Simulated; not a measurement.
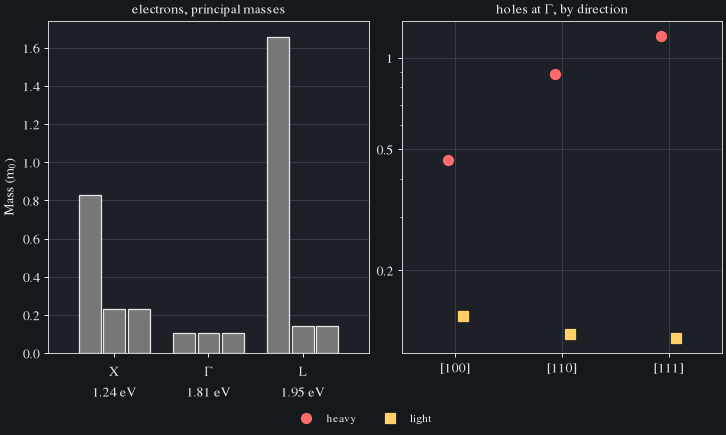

Effective masses at the band extrema of zincblende AlAs, space group F-43m (No. 216), 2 atoms in the primitive cell, in a cell relaxed beforehand (cubic a = 5.675 Å), in units of the free-electron mass, from finite differences of the levels. Left, the three principal masses of each conduction valley, with its energy above the valence top; right, the masses of the bands that meet at the valence top. Each mass comes from the mean inverse mass of a pair of spin states, which spin-orbit coupling splits away from the extremum where the crystal has no centre of inversion.

PBEsol, all-electron LAPW, spin-orbit coupling, no magnetisation, 8×8×8 k mesh, fixed occupations.

> What are the masses of the lowest valley?

It lies at X, 1.24 eV above the valence top, with one mass of 0.829 and two of 0.234. Its 3 equivalent valleys give a density-of-states mass N^(2/3) (m1 m2 m3)^(1/3) = 0.742, and averaged over them a conductivity mass 3/(1/m1 + 1/m2 + 1/m3) = 0.308.

> How do the hole masses depend on direction?

Along [100] 0.461 and 0.142; along [110] 0.884 and 0.124; along [111] 1.18 and 0.12. In the Luttinger form that is γ1 = 4.60, γ2 = 1.22 and γ3 = 1.87.

Not shown: a further valence band at Γ, 0.302 eV under the top.

```
valley  energy (eV)  valleys     m1     m2     m3
     X         1.24        3  0.829  0.234  0.234
     Γ         1.81        1  0.107  0.107  0.107
     L         1.95        4   1.66   0.14   0.14
```

LDA, GGA and most meta-GGA functionals understate gaps. An understated gap makes light masses too light.

Cost: the run behind this (2 atoms in its input) took 38 s on 2 threads of Arm Neoverse V1, with a peak memory of 0.44 GiB. The command was `dft run input.yaml --threads 2 --pin off --max-ram 5120MiB --backend cpu --events-out ev --progress --plain --runs-dir out`. The host was shared, and the program was a development build.
